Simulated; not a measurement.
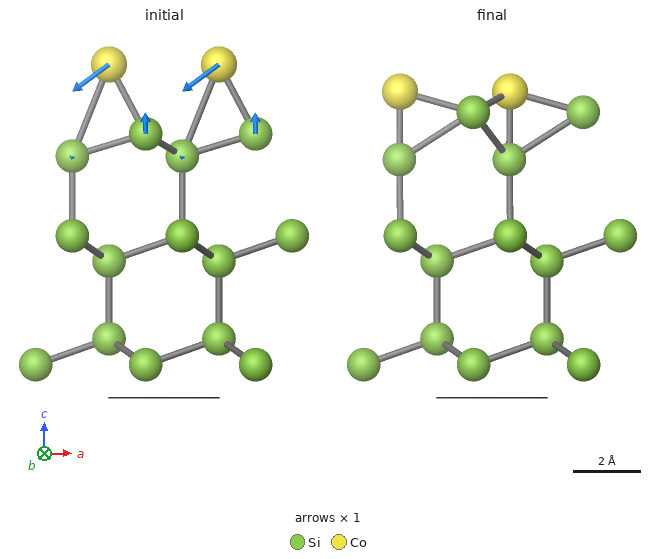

The structure of a slab of composition CoSi$_{6}$ (cut from the Fd-3m phase) before (left) and after (right) a constrained relaxation, at one scale. The blue arrows give the displacements, at their true length.

Style: ball-and-stick. Shown: the cell of the calculation, outlined in the plane, without the vacuum, along the b axis.

Case: Co put at a bridge Si-Si site. The slab is the (1 1 1) face of Si with Co on it. 3 atoms are held fixed.

Level of theory: DFT PBEsol, scalar-relativistic, plane waves, PAW. Set-up: plane-wave cutoff 420 eV; k-point mesh 9 × 9 × 1; occupations gaussian; smearing width 0.05 eV; collinear spin; dipole correction; atoms relaxed in a fixed cell; force threshold 0.03 eV/Å; at most 70 steps.

### Summarise the run.

The atom that moves furthest is the Co atom (1.39 Å at 54° to the normal (−c side)). Largest moves by element: Co 1.39 Å, Si 0.65 Å. The cell stays as it was. Some distances before and after: Co–Si 3.608 → 2.306 Å, Co–Si 2.988 → 2.056 Å, Si–Si 2.318 → 2.654 Å, Si–Si 2.318 → 2.633 Å. New near contacts form: Co–Si (3.61 → 2.31 Å). Bond angles that change, for instance: Si–Si–Si 111.9° → 93.2°, Si–Si–Si 111.9° → 93.7°, Si–Si–Si 106.9° → 123.3°. Over 10 geometry steps the energy falls by 1.873 eV per cell of the calculation. Largest force component left free by the constraints: 1.3 eV/Å at the start, 0.011 eV/Å at the end. The program noted that the starting moments weren't kept. The run took 12 min on 1 thread of Intel(R) Xeon(R) Platinum 8375C CPU @ 2.90GHz (Ice Lake) (shared host), peak memory 0.94 GiB.

Limits of the set-up: the periodic images lie only 3.8 Å apart, so the values are limited by the cell's size.
